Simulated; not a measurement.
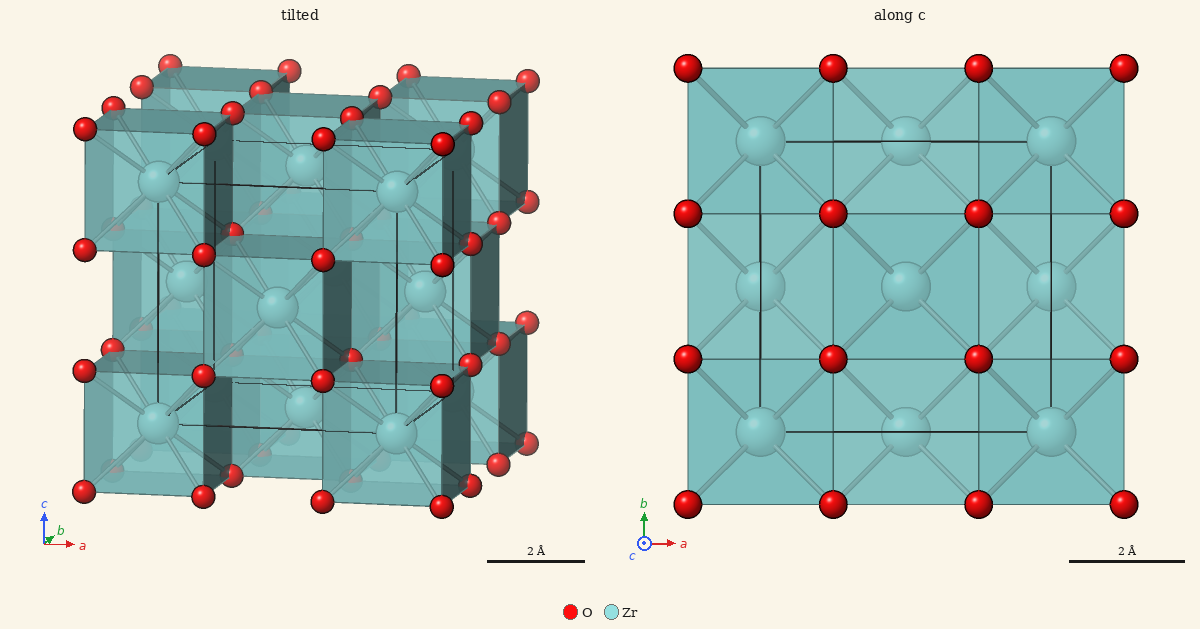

The figure gives a polyhedral picture of the atoms, viewed slightly off an axis and along the c axis. Lines trace the edges of the drawn cell (a repeat of the simulation cell). Some atoms of the next cells are drawn as well.

ZrO2, a = 5.07 Å, b = 5.07 Å, c = 5.07 Å, α = 89.28°, β = 90.00°, γ = 90.00°.

The numbers come from DFT r2SCAN, scalar-relativistic, plane waves, PAW, using a cutoff energy of 500 eV, k-points about 0.27 Å⁻¹ apart, Gaussian smearing of 0.05 eV, no spin polarisation.

Metal or not?

An insulator at this level, with a gap of 3.92 eV on the k-mesh (the true edges may lie between mesh points, so the gap can be somewhat smaller).

Give the pressure and its sign.

The computed pressure is 3.1 GPa (compressed: it would expand).

The structure was taken from a structure as deposited in the Crystallography Open Database. The cell was then strained or its atoms displaced on purpose. It went into a calculation with the program.

Run time: the r2SCAN single point behind this (3 atoms in its input) took 13 s on one thread (processor not recorded). The program was a development build.
